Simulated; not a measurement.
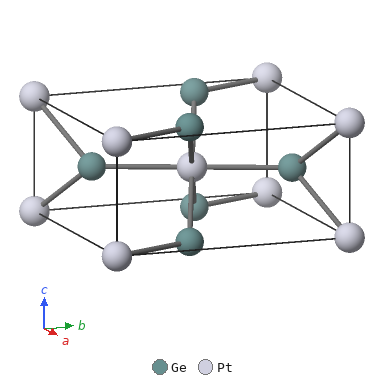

System: Ge₂Pt, space group Pnnm (No. 58). The picture shows the conventional cell.

Input of the run:
```
crystal:
  lattice:
    - [5.7155979697, 0.0, 0.0]
    - [0.0, 6.1722551627, 0.0]
    - [0.0, 0.0, 2.9071319333]
  atoms:
    - { symbol: Ge, position: [0.1667546199, 0.6283891696, 0.0] }
    - { symbol: Ge, position: [0.8332453801, 0.3716108304, 0.0] }
    - { symbol: Ge, position: [0.3332453801, 0.1283891696, 0.5] }
    - { symbol: Ge, position: [0.6667546199, 0.8716108304, 0.5] }
    - { symbol: Pt, position: [0.0, 0.0, 0.0] }
    - { symbol: Pt, position: [0.5, 0.5, 0.5] }
basis:
  ecutwfc: 420
kpoints:
  mp_grid: { grid: [6, 6, 12] }
hamiltonian:
  xc: lda
scf:
  occupations: { method: fermi_dirac, width: 0.15 }
output:
  eigenvalues: true
phonons:
  method: dfpt
  eigenvectors: true
```

Command:
```bash
dft run input.yaml --threads 2 --pin off --max-ram 7168MiB --backend cpu --events-out ev --progress --plain --runs-dir out
```

Calculation: harmonic phonon frequencies at the zone centre with atoms at rest in the given cell, without the long-range term of polar modes, the three translations left out, imaginary frequencies are negative; plane waves with PAW datasets, Γ-centred k mesh. Level: LDA, no spin polarisation.

wave cutoff 420 eV; k mesh 6×6×12; occupations Fermi–Dirac; smearing width 0.15 eV; pressure 0 GPa; phonon method linear response.

What does the calculation give for the zone-centre optical phonon frequencies (the three acoustic modes are left out)?

No frequency is imaginary, so the structure is stable to these displacements (zone-boundary modes weren't tested here). The highest mode lies at 256.9 cm⁻¹.

```
frequency (cm⁻¹)
            76.6
            95.2
           106.2
           106.6
           107.7
           124.2
           132.0
           153.0
           155.6
           199.3
           227.5
           227.9
           235.5
           235.8
           256.9
```

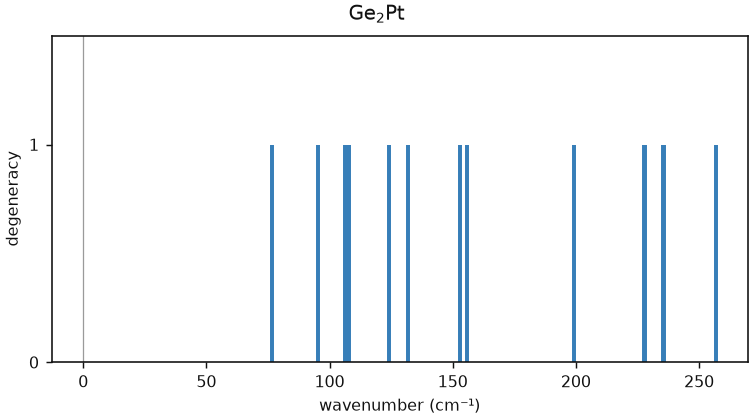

Caveats: metal sensitive to the k mesh.

Run time: the LDA phonon run behind this needed 6.7 min (wall time) on 2 threads of Arm Neoverse V1, with a peak memory of 2.5 GiB. The host was shared with other jobs. The program was a development build.
